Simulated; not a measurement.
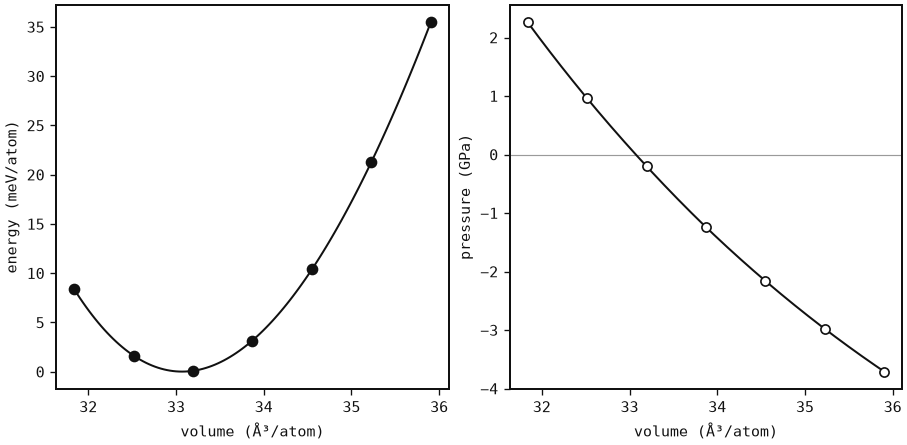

The picture above shows the energy and pressure against volume for Bi₂Te₃, space group R-3m (No. 166).

Cell as given: a = 10.476 Å, b = 10.476 Å, c = 10.476 Å, α = 24.17°, β = 24.17°, γ = 24.17°; 5 atoms.

Method: plane-wave DFT, no spin polarisation; energies at scaled volumes of the given cell, shape and fractions fixed, counted from the fit's minimum, third-order Birch-Murnaghan fit. Level: revPBE with D3(BJ).

k mesh 7×7×7; occupations Fermi–Dirac; smearing width 0.05 eV; potentials built-in PAW; wave cutoff 420 eV; density cutoff 1680 eV.

**How stiff is the solid, and where is its volume at rest?**

A third-order Birch–Murnaghan fit gives V0 = 33.07 Å³/atom, B0 = 54.5 GPa and B′ = 4.6.

**Read off the course of the pressure.**

It falls from 2.26 GPa at volume 31.84 Å³/atom to −3.71 GPa at 35.90 Å³/atom, and changes sign near 33.08 Å³/atom.

Keep in mind: the functional was run on potentials made for another functional; spin-orbit coupling left out, heavy elements; shape and atomic fractions are frozen while scaling, which makes layered, chain and framework solids too stiff.

Cost: the revPBE+D3(BJ) equation of state behind this (5 atoms in its input) took 1.7 min (wall time) on 2 threads of Arm Neoverse V1. The host was shared, so the time is rough. The program was a development build.
